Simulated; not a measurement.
**Geometry relaxation, with input and output: MoP (part 1 of 2)**

- system: MoP (P-6m2, 2 atoms in the cell)
- method: DFT PBEsol, scalar-relativistic, plane waves, PAW, no spin polarisation

The structure derives from an entry of the Crystallography Open Database. It belongs to a series of runs on one base structure; here: relaxed at 8 GPa. Figures and captions count atoms from 1; the log counts them from 0 in places.

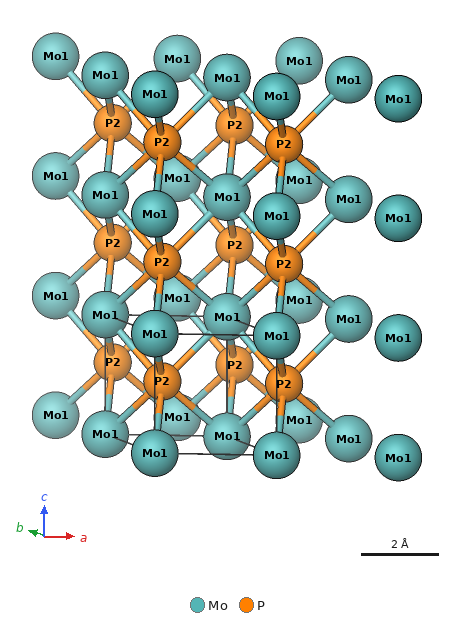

**Figure 1.** The input geometry (ball-and-stick view of the cell of the calculation, repeated 2 × 2 × 3, seen slightly off an axis; atoms are numbered from 1 in the order of the input). Near neighbours in the crystal (not all of them lie inside the picture): Mo has 6 P at 2.43 Å; P has 6 Mo at 2.43 Å.

The input
```yaml
crystal:
  lattice:
    - [3.1930246063, 0.0, 0.0]
    - [-1.5965123032, 2.765240424, 0.0]
    - [0.0, 0.0, 3.1641920769]
  atoms:
    - { symbol: Mo, position: [0.0, 0.0, 0.0] }
    - { symbol: P, position: [0.3333333333, 0.6666666667, 0.5] }
basis:
  ecutwfc: 420
kpoints:
  mp_grid: { grid: [18, 18, 14] }
hamiltonian:
  xc: pbesol
scf:
  occupations: { method: fermi_dirac, width: 0.15 }
output:
  forces: true
  stress: true
  eigenvalues: true
  write_density: true
  write_potential: true
  elf: true
  volumetric_format: npy
relax:
  adjacent_minimum: "off"
  f_tol: 0.001
  max_steps: 60
  cell: { stress_tol: 0.02, p_target: 8.0 }
```

Machine: 1 thread of Intel Xeon @ 2.50GHz (Skylake/Cascade Lake), 12 GiB of memory available, shared host.

Launch command:
```bash
dft run input.yaml --threads 1 --pin off --max-ram 3072MiB --backend cpu --events-out ev --progress --plain --runs-dir out
```

What the program printed
```
Engine: dft, x86_64-unknown-linux-gnu
Pseudopotentials: kind: paw
Pseudopotential: Mo, paw, valence charge 14, recommended cutoff 420 eV (normal), Mo.paw
Pseudopotential: P, paw, valence charge 5, recommended cutoff 420 eV (normal), P.paw
Functional definition: PBEsol
  exchange = pbesol_x
  correlation = pbesol_c
Crystal: 2 atoms, lattice volume = 27.938 Å³
Basis set: ecut = 420 eV, 551 PW (Γ), exchange–correlation on 48×48×48 points (8 copies of the dense FFT grid, shifted against one another)
Bands: 14, of which v1, the nominal top of the filled ones, is band 10 counted from 1 (9 counted from 0)
Symmetry: 12 space group operations
Space group: P-6m2 (ITA 187), of the structure as read, at distance tolerance 3.0e-5 Å
k-points: 296 of 4536 (time reversal used)
Non-local potential: Mo, projectors of the file, l = 0: 3, l = 1: 2, l = 2: 2, l = 3: 1
Non-local potential: P, projectors of the file, l = 0: 2, l = 1: 2, l = 2: 2
PAW form: soft (Blöchl's): semilocal exchange-correlation on the pseudo side does not see the compensation charge
PAW frozen core: Mo, regenerated for the run's functional, and the local potential with it (the file was generated under x = pbe(κ = 0.804, μ = 0.2195149727645171), c = pbe(β = 0.06672455060314922))
PAW frozen core: P, regenerated for the run's functional, and the local potential with it (the file was generated under x = pbe(κ = 0.804, μ = 0.2195149727645171), c = pbe(β = 0.06672455060314922))
PAW one-centre angular grid: Mo, 590 points (default); XC on 64 Gauss nodes
PAW one-centre angular grid: P, 110 points (default); XC on 64 Gauss nodes
Initial density: superposition of atomic densities (neutral atoms: chi_scale 0, normalization atom), corrected by the library's trained network
Initial wavefunctions: pseudopotential atomic-orbital guess
Functional: x = pbesol(κ = 0.804, μ = 0.12345679012345678), c = pbesol(β = 0.046)
SCF iter   1: F=—  HF=-5639.063024 eV  |F-HF|=—  |Δ(HF+E_count)|=         —  Δρ=7.45e-3  dr2=6.47e-3  ethr=1.77e-3  ⟨swp⟩=5.0  Hψ=24128  notcnv=0
preconditioner: auto → none  [metal: Δε(μ)=0.042 eV  Ē_g=9.032 eV  σ=0.150 eV  W_gap=0.07  n_scr=8 (ndim 8)  ℏωp=23.3 eV  f_vac=0.000  D(μ)=0.77/eV (n_scr^D=2)  sad-step TF]
SCF iter   2: F=—  HF=-5639.062819 eV  |F-HF|=—  |Δ(HF+E_count)|=   2.05e-4  Δρ=4.33e-3  dr2=2.40e-3  ethr=3.40e-5  ⟨swp⟩=1.1  Hψ=6542  notcnv=0
SCF iter   3: F=—  HF=-5639.062833 eV  |F-HF|=—  |Δ(HF+E_count)|=   1.35e-5  Δρ=2.45e-4  dr2=1.08e-5  ethr=1.26e-5  ⟨swp⟩=2.5  Hψ=6203  notcnv=0
SCF iter   4: F=—  HF=-5639.062830 eV  |F-HF|=—  |Δ(HF+E_count)|=   2.21e-6  Δρ=4.31e-5  dr2=3.90e-7  ethr=5.71e-8  ⟨swp⟩=2.3  Hψ=6987  notcnv=0
iter 5 did not close the SCF: its close was put off for the readings that it lacked (scf_convergence_deferred on its scf_iter line)
SCF iter   5: F=-5639.062830 eV  HF=-5639.062830 eV  |F-HF|=2.11e-9  |Δ(HF+E_count)|=   6.63e-8  Δρ=6.57e-6  dr2=6.75e-9  ethr=2.05e-9  ⟨swp⟩=2.6  Hψ=7134  notcnv=0
SCF iter   6: F=-5639.062830 eV  HF=-5639.062830 eV  |F-HF|=1.13e-10  |Δ(HF+E_count)|=  1.46e-10  Δρ=1.39e-6  dr2=3.22e-10  ethr=3.55e-11  ⟨swp⟩=4.8  Hψ=21793  notcnv=0
SCF 1 converged in 6 iterations: F = -5639.062830 eV  dr2 = 3.22e-10
  greatest PAW one-centre occupation: 0.999 electrons in one spin orbital (limit 2), on the Mo atom at site 0 (counted from 0), in its partial waves of l = 0
relax step   1: F+E_penalty+E_count = -5639.06283024 eV  Δ(F+E_penalty+E_count) = +0.000e0 eV  max|allowed force component| = 3.701e-17 eV/Å  Δτ_max = 0.0000 Å  P = +3.000 GPa  Ω = 27.938 Å³  (6 SCF iters, dr2 threshold 1.00e-7 eV, accepted)
Crystal: 2 atoms, lattice volume = 27.169 Å³
Basis set: ecut = 420 eV, 527 PW (Γ), exchange–correlation on 48×48×48 points (8 copies of the dense FFT grid, shifted against one another)
Initial density: handed on by an earlier stage of this run
Initial wavefunctions: those handed on with the density
iter 1 solved again at ethr=7.27e-6 eV; its pass at ethr=3.10e-3 eV (dr2=1.38e-3 eV) is discarded
SCF iter   1: F=—  HF=-5639.030886 eV  |F-HF|=—  |Δ(HF+E_count)|=         —  Δρ=2.26e-3  dr2=1.24e-3  ethr=7.27e-6  ⟨swp⟩=2.0  Hψ=27712  notcnv=0
preconditioner: auto → none  [metal: Δε(μ)=0.021 eV  Ē_g=9.228 eV  σ=0.150 eV  W_gap=0.03  n_scr=8 (ndim 8)  ℏωp=23.6 eV  f_vac=0.000  D(μ)=0.73/eV (n_scr^D=2)]
SCF iter   2: F=—  HF=-5639.030595 eV  |F-HF|=—  |Δ(HF+E_count)|=   2.91e-4  Δρ=1.00e-3  dr2=1.93e-4  ethr=6.50e-6  ⟨swp⟩=2.0  Hψ=5580  notcnv=0
SCF iter   3: F=—  HF=-5639.030568 eV  |F-HF|=—  |Δ(HF+E_count)|=   2.66e-5  Δρ=1.86e-4  dr2=4.77e-6  ethr=1.02e-6  ⟨swp⟩=2.1  Hψ=5603  notcnv=0
iter 4 did not close the SCF: its close was put off for the readings that it lacked (scf_convergence_deferred on its scf_iter line)
SCF iter   4: F=-5639.030568 eV  HF=-5639.030568 eV  |F-HF|=8.65e-9  |Δ(HF+E_count)|=   1.30e-7  Δρ=2.10e-5  dr2=4.31e-8  ethr=2.51e-8  ⟨swp⟩=2.2  Hψ=6082  notcnv=0
iter 5 did not close the SCF: its close was put off for the readings that it lacked (scf_convergence_deferred on its scf_iter line)
SCF iter   5: F=-5639.030568 eV  HF=-5639.030568 eV  |F-HF|=9.28e-11  |Δ(HF+E_count)|=   1.91e-8  Δρ=3.33e-6  dr2=9.07e-10  ethr=2.27e-10  ⟨swp⟩=2.5  Hψ=6448  notcnv=0
SCF iter   6: F=-5639.030568 eV  HF=-5639.030568 eV  |F-HF|=4.00e-11  |Δ(HF+E_count)|=  2.91e-10  Δρ=4.99e-7  dr2=5.81e-11  ethr=4.77e-12  ⟨swp⟩=4.1  Hψ=19867  notcnv=0
SCF 2 converged in 6 iterations: F = -5639.030568 eV  dr2 = 5.81e-11
relax step   2: F+E_penalty+E_count = -5639.03056815 eV  Δ(F+E_penalty+E_count) = +3.226e-2 eV  max|allowed force component| = 3.701e-17 eV/Å  Δτ_max = 0.0000 Å  P = +9.910 GPa  Ω = 27.169 Å³  energy of the carried Pulay correction = +1.728e-4 eV  (6 SCF iters, dr2 threshold 2.00e-7 eV, accepted)
Crystal: 2 atoms, lattice volume = 27.404 Å³
Basis set: ecut = 420 eV, 539 PW (Γ), exchange–correlation on 48×48×48 points (8 copies of the dense FFT grid, shifted against one another)
iter 1 solved again at ethr=1.53e-6 eV; its pass at ethr=3.10e-3 eV (dr2=2.90e-4 eV) is discarded
SCF iter   1: F=—  HF=-5639.044966 eV  |F-HF|=—  |Δ(HF+E_count)|=         —  Δρ=1.14e-3  dr2=3.03e-4  ethr=1.53e-6  ⟨swp⟩=2.0  Hψ=29053  notcnv=0
preconditioner: auto → none  [metal: Δε(μ)=0.027 eV  Ē_g=9.168 eV  σ=0.150 eV  W_gap=0.04  n_scr=8 (ndim 8)  ℏωp=23.5 eV  f_vac=0.000  D(μ)=0.74/eV (n_scr^D=2)]
SCF iter   2: F=—  HF=-5639.044874 eV  |F-HF|=—  |Δ(HF+E_count)|=   9.23e-5  Δρ=4.50e-4  dr2=3.02e-5  ethr=1.53e-6  ⟨swp⟩=2.5  Hψ=5762  notcnv=0
SCF iter   3: F=—  HF=-5639.044869 eV  |F-HF|=—  |Δ(HF+E_count)|=   4.23e-6  Δρ=1.18e-4  dr2=1.78e-6  ethr=1.59e-7  ⟨swp⟩=1.2  Hψ=4381  notcnv=0
iter 4 did not close the SCF: its close was put off for the readings that it lacked (scf_convergence_deferred on its scf_iter line)
SCF iter   4: F=-5639.044869 eV  HF=-5639.044869 eV  |F-HF|=4.27e-11  |Δ(HF+E_count)|=   3.09e-9  Δρ=8.24e-6  dr2=6.75e-9  ethr=9.35e-9  ⟨swp⟩=1.8  Hψ=5384  notcnv=0
iter 5 did not close the SCF: its close was put off for the readings that it lacked (scf_convergence_deferred on its scf_iter line)
SCF iter   5: F=-5639.044869 eV  HF=-5639.044869 eV  |F-HF|=9.09e-13  |Δ(HF+E_count)|=   2.25e-9  Δρ=8.40e-7  dr2=7.32e-11  ethr=3.55e-11  ⟨swp⟩=2.4  Hψ=6956  notcnv=0
SCF iter   6: F=-5639.044869 eV  HF=-5639.044869 eV  |F-HF|=0.00e0  |Δ(HF+E_count)|=  1.91e-11  Δρ=1.11e-7  dr2=2.17e-12  ethr=1.00e-12  ⟨swp⟩=4.0  Hψ=18719  notcnv=0
SCF 3 converged in 6 iterations: F = -5639.044869 eV  dr2 = 2.17e-12
relax step   3: F+E_penalty+E_count = -5639.04486943 eV  Δ(F+E_penalty+E_count) = -1.430e-2 eV  max|allowed force component| = 3.701e-17 eV/Å  Δτ_max = 0.0000 Å  P = +7.936 GPa  Ω = 27.404 Å³  energy of the carried Pulay correction = +1.213e-4 eV  (6 SCF iters, dr2 threshold 2.00e-7 eV, accepted)
Crystal: 2 atoms, lattice volume = 27.396 Å³
iter 1 solved again at ethr=1.46e-9 eV; its pass at ethr=3.10e-3 eV (dr2=2.77e-7 eV) is discarded
SCF iter   1: F=—  HF=-5639.044496 eV  |F-HF|=—  |Δ(HF+E_count)|=         —  Δρ=3.57e-5  dr2=2.99e-7  ethr=1.46e-9  ⟨swp⟩=3.0  Hψ=27800  notcnv=0
preconditioner: auto → none  [metal: Δε(μ)=0.024 eV  Ē_g=9.171 eV  σ=0.150 eV  W_gap=0.04  n_scr=8 (ndim 8)  ℏωp=23.5 eV  f_vac=0.000  D(μ)=0.75/eV (n_scr^D=2)]
SCF iter   2: F=—  HF=-5639.044496 eV  |F-HF|=—  |Δ(HF+E_count)|=   1.15e-7  Δρ=1.42e-5  dr2=3.04e-8  ethr=1.46e-9  ⟨swp⟩=2.5  Hψ=5927  notcnv=0
iter 3 did not close the SCF: its close was put off for the readings that it lacked (scf_convergence_deferred on its scf_iter line)
SCF iter   3: F=-5639.044496 eV  HF=-5639.044496 eV  |F-HF|=3.48e-10  |Δ(HF+E_count)|=   4.16e-9  Δρ=3.73e-6  dr2=1.79e-9  ethr=1.60e-10  ⟨swp⟩=1.2  Hψ=4442  notcnv=0
iter 4 did not close the SCF: its close was put off for the readings that it lacked (scf_convergence_deferred on its scf_iter line)
SCF iter   4: F=-5639.044496 eV  HF=-5639.044496 eV  |F-HF|=1.82e-12  |Δ(HF+E_count)|=  2.27e-11  Δρ=2.67e-7  dr2=7.27e-12  ethr=9.40e-12  ⟨swp⟩=1.8  Hψ=5342  notcnv=0
iter 5 did not close the SCF: its close was put off for the readings that it lacked (scf_convergence_deferred on its scf_iter line)
SCF iter   5: F=-5639.044496 eV  HF=-5639.044496 eV  |F-HF|=1.82e-12  |Δ(HF+E_count)|=    0.00e0  Δρ=3.08e-8  dr2=1.05e-13  ethr=1.00e-12  ⟨swp⟩=1.0  Hψ=4144  notcnv=0
iter 6 did not close the SCF: its close was put off for the readings that it lacked (scf_convergence_deferred on its scf_iter line)
SCF iter   6: F=-5639.044496 eV  HF=-5639.044496 eV  |F-HF|=9.09e-13  |Δ(HF+E_count)|=  1.82e-12  Δρ=5.86e-9  dr2=8.18e-15  ethr=1.00e-12  ⟨swp⟩=1.0  Hψ=4144  notcnv=0
SCF iter   7: F=-5639.044496 eV  HF=-5639.044496 eV  |F-HF|=0.00e0  |Δ(HF+E_count)|=    0.00e0  Δρ=1.19e-9  dr2=9.73e-17  ethr=1.00e-12  ⟨swp⟩=2.9  Hψ=13136  notcnv=0
SCF 4 converged in 7 iterations: F = -5639.044496 eV  dr2 = 9.73e-17
relax step   4: F+E_penalty+E_count = -5639.04449608 eV  Δ(F+E_penalty+E_count) = +3.733e-4 eV  max|allowed force component| = 9.252e-18 eV/Å  Δτ_max = 0.0000 Å  P = +7.998 GPa  Ω = 27.396 Å³  energy of the carried Pulay correction = +1.230e-4 eV  (7 SCF iters, accepted)
Initial wavefunctions: pseudopotential atomic-orbital guess (no wavefunctions were taken with the density)
iter 1 solved again at ethr=3.09e-8 eV; its pass at ethr=3.10e-3 eV (dr2=5.87e-6 eV) is discarded
SCF iter   1: F=—  HF=-5639.044380 eV  |F-HF|=—  |Δ(HF+E_count)|=         —  Δρ=2.82e-5  dr2=2.77e-8  ethr=3.09e-8  ⟨swp⟩=3.0  Hψ=36511  notcnv=0
SCF iter   2: F=—  HF=-5639.044381 eV  |F-HF|=—  |Δ(HF+E_count)|=   6.06e-7  Δρ=1.37e-5  dr2=5.94e-9  ethr=1.46e-10  ⟨swp⟩=2.4  Hψ=6544  notcnv=0
SCF iter   3: F=—  HF=-5639.044381 eV  |F-HF|=—  |Δ(HF+E_count)|=   6.42e-9  Δρ=7.98e-7  dr2=4.94e-11  ethr=3.13e-11  ⟨swp⟩=3.0  Hψ=6966  notcnv=0
iter 4 did not close the SCF: its close was put off for the readings that it lacked (scf_convergence_deferred on its scf_iter line)
SCF iter   4: F=-5639.044381 eV  HF=-5639.044381 eV  |F-HF|=1.82e-12  |Δ(HF+E_count)|=  3.64e-11  Δρ=1.74e-7  dr2=2.46e-12  ethr=1.00e-12  ⟨swp⟩=1.0  Hψ=4144  notcnv=0
iter 5 did not close the SCF: its close was put off for the readings that it lacked (scf_convergence_deferred on its scf_iter line)
SCF iter   5: F=-5639.044381 eV  HF=-5639.044381 eV  |F-HF|=0.00e0  |Δ(HF+E_count)|=  1.82e-12  Δρ=2.30e-8  dr2=1.59e-13  ethr=1.00e-12  ⟨swp⟩=1.0  Hψ=4144  notcnv=0
iter 6 did not close the SCF: its close was put off for the readings that it lacked (scf_convergence_deferred on its scf_iter line)
SCF iter   6: F=-5639.044381 eV  HF=-5639.044381 eV  |F-HF|=1.82e-12  |Δ(HF+E_count)|=    0.00e0  Δρ=3.04e-9  dr2=1.23e-15  ethr=1.00e-12  ⟨swp⟩=1.0  Hψ=4144  notcnv=0
iter 7 did not close the SCF: its close was put off for the readings that it lacked (scf_convergence_deferred on its scf_iter line)
SCF iter   7: F=-5639.044381 eV  HF=-5639.044381 eV  |F-HF|=1.82e-12  |Δ(HF+E_count)|=  1.82e-12  Δρ=1.05e-9  dr2=4.32e-16  ethr=1.00e-12  ⟨swp⟩=1.0  Hψ=4144  notcnv=0
SCF iter   8: F=-5639.044381 eV  HF=-5639.044381 eV  |F-HF|=9.09e-13  |Δ(HF+E_count)|=  1.82e-12  Δρ=1.72e-10  dr2=6.39e-18  ethr=1.00e-12  ⟨swp⟩=2.0  Hψ=10950  notcnv=0
SCF 5 converged in 8 iterations: F = -5639.044381 eV  dr2 = 6.39e-18
relax step   5: F+E_penalty+E_count = -5639.04438101 eV  Δ(F+E_penalty+E_count) = +1.151e-4 eV  max|allowed force component| = 1.850e-17 eV/Å  Δτ_max = 0.0000 Å  P = +7.996 GPa  Ω = 27.396 Å³  stress off target by 5.37e-3 GPa  SCF on the basis re-selected at this cell (its energy is not comparable with the rows above)  (8 SCF iters)
```

Time and hardware: the PBEsol cell relaxation behind this (2 atoms in its input) needed 89 s of wall time on one thread of Intel Xeon Platinum 8259CL (Skylake/Cascade Lake). The machine was shared, so the time is rough. The program was a development build.
